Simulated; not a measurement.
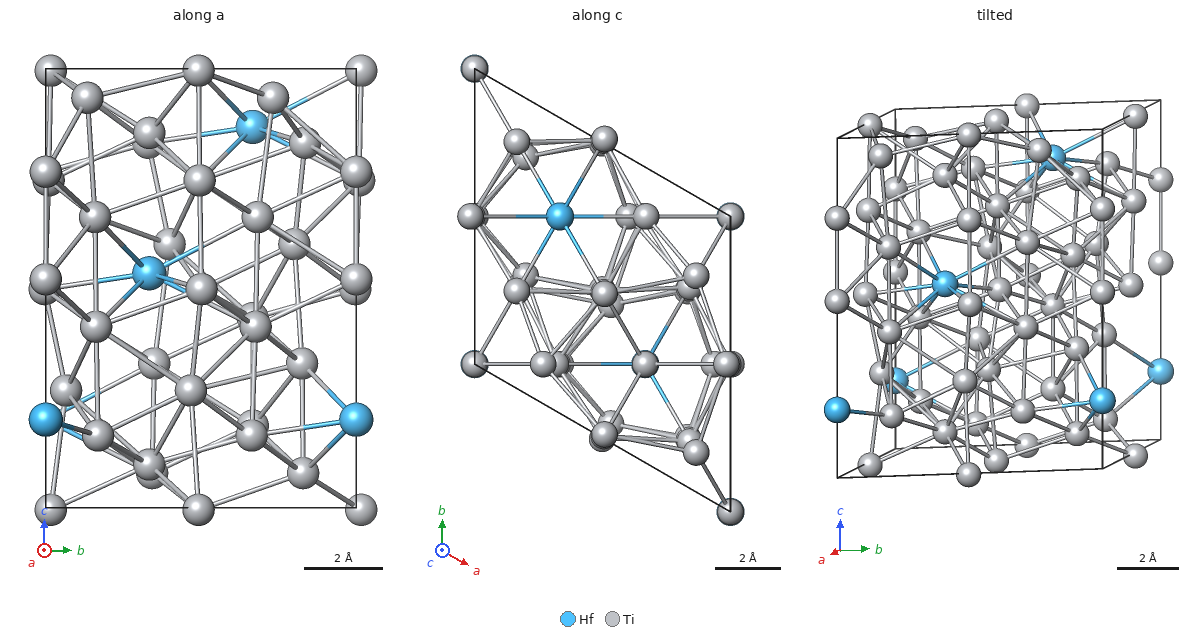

The figure gives a ball-and-stick picture of the atoms, viewed along the a axis, along the c axis and slightly off an axis. The frame is the conventional unit cell; atoms at its boundary are shown with their periodic copies.

In words:

- Composition: HfTi₁₄.
- The atoms follow space group R3m (No. 160); the Bravais lattice is rhombohedral (trigonal R).
- Atoms per cell: 45 (3 Hf, 42 Ti).
- By contacts within bonding range, the coordination numbers are Hf 9 and Ti 7 to 10 (mean 8.9). Some metal-metal contacts may not be counted.

The structure was taken from a measured structure from the Crystallography Open Database, repeated into a supercell with a point defect put in. The atoms were relaxed in a fixed cell with DFT PBE, scalar-relativistic, plane waves, PAW.

The PBE relaxation behind this (15 atoms in its input) took 2 min of wall time on 4 threads of Intel Xeon Platinum 8488C (Sapphire Rapids), with a peak memory of 1.1 GiB. The host was shared, so the time is rough. The program was a development build.
